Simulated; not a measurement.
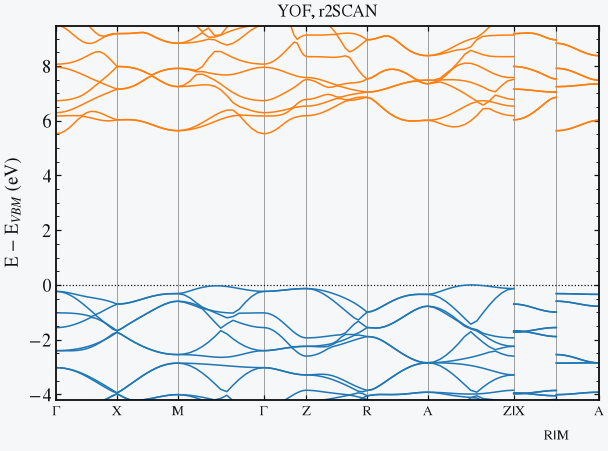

Band structure. Energies are counted from the top of the valence band.

> Which Bravais lattice do the labels of the path belong to?

A primitive tetragonal lattice: the path Γ–X–M–Γ–Z–R–A–Z|X–R|M–A runs through the special points of its Brillouin zone.

Calculation on YOF, space group P4/nmm (No. 129), 6 atoms in the cell.

DFT r2SCAN, scalar-relativistic, plane waves, PAW, no spin polarisation, 6×6×4 k mesh, Gaussian smearing of 0.02 eV.

> Read off the fundamental gap and say whether it is direct.

The material is gapped. The gap along this path is 5.52 eV and indirect, from the valence-band top between A and Z to the conduction-band bottom at Γ; the smallest direct gap is 5.76 eV, at Γ.

> How much do the top valence band and the lowest conduction band disperse along the path?

The top valence band spans 1.0 eV and the lowest conduction band 1.3 eV.

> What are the direct gaps at R, Z and A?

The direct gaps are 7.85 eV at R, 6.32 eV at Z and 6.36 eV at A.

Cost: the r2SCAN single point behind this (6 atoms in its input) needed 40 s of wall time on one thread of Intel Xeon 6975P-C (Granite Rapids), with a peak memory of 0.68 GiB. The host was shared, and the program was a development build.
